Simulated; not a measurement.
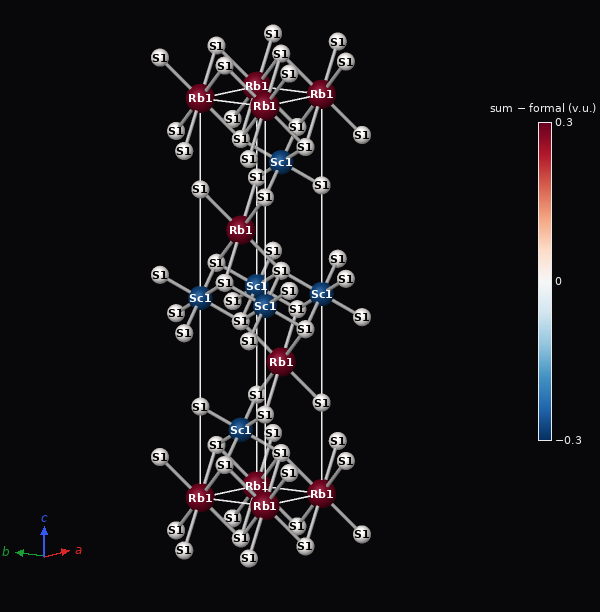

Atoms of RbScS$_{2}$ (R-3m, No. 166) coloured by their computed bond-valence sum less the size of their formal valence (view from a free direction).

Bond valence s = exp((R0 − d)/b), R0 fitted to published crystal structures with b = 0.37 Å; R0 in Å: Rb+–S 2.682; Sc3+–S 2.319.

Source of the atomic positions: a calculation's input that goes back to an entry of the Crystallography Open Database (an earlier step may have relaxed or displaced it).

```
Rb Sc S
1.0
     3.82990    0.00000    0.00000
    -1.91495    3.31679    0.00000
     0.00000    0.00000   22.65600
Rb Sc S
3 3 6
Direct
  0.00000 0.00000 0.00000
  0.66667 0.33333 0.33333
  0.33333 0.66667 0.66667
  0.33333 0.66667 0.16667
  0.00000 0.00000 0.50000
  0.66667 0.33333 0.83333
  0.00000 0.00000 0.22811
  0.66667 0.33333 0.10522
  0.66667 0.33333 0.56144
  0.33333 0.66667 0.43856
  0.33333 0.66667 0.89478
  0.00000 0.00000 0.77189
```

Site labels: Rb1 at 0.000, 0.000, 0.000; Sc1 at 0.333, 0.667, 0.167; S1 at 0.000, 0.000, 0.228.

### Give the sums of all sites.

```csv
site,"x, y, z",formal valence,bond-valence sum,difference
Rb1,"0.000, 0.000, 0.000",+1,1.29,0.29
Sc1,"0.333, 0.667, 0.167",+3,2.72,-0.28
S1,"0.000, 0.000, 0.228",−2,2.00,0.00
```

### Is the structure strained by this measure?

The global instability index (root mean square of the differences over all atoms) is 0.20 v.u.: moderate strain, common in real structures. The cell was not relaxed for this table, and a volume that is off by a few per cent shifts all sums together.

The run behind this (4 atoms in its input) needed 33 s (wall time) on one thread (processor not recorded). The program was a development build.
